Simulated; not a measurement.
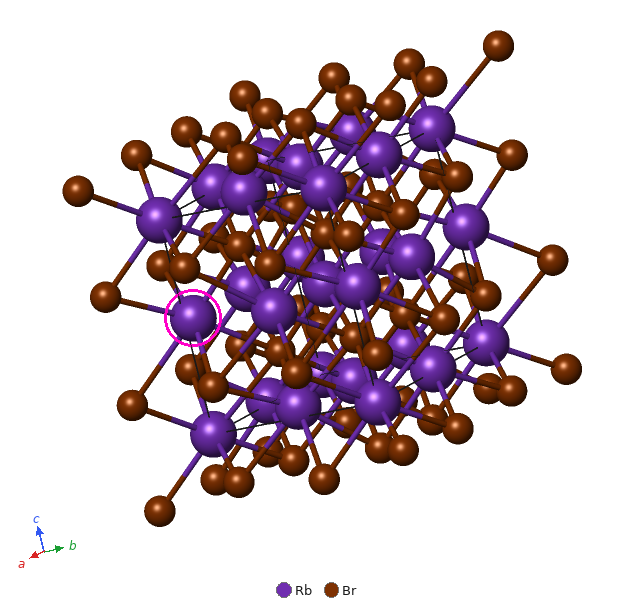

Ball-and-stick representation of a periodic structure, projected slightly off an axis. The edges of the unit cell are marked. Bonded atoms from the next cells complete the picture.

Bond cut-offs: Br–Rb up to 4.15 Å (cut-off distances).

The composition is RbBr.

Question: Which atoms are bonded to Br?

Answer: Six Rb in a distorted octahedral arrangement.

Question: What sits at the ringed site, and what is around it?

Answer: It is a rubidium atom, bonded to six Br in a distorted octahedral arrangement.

Question: What extended units do the bonds make?

Answer: The bonds build a three-dimensional framework.

It goes back to a structure as deposited in the Crystallography Open Database. The cell is a frame of a molecular-dynamics run on it. The program was used for an electronic-structure calculation on it.

At this level of theory the cell isn't at rest (force components up to 1.0 eV/Å), so its distances can differ from those at equilibrium, the more so the softer the solid.
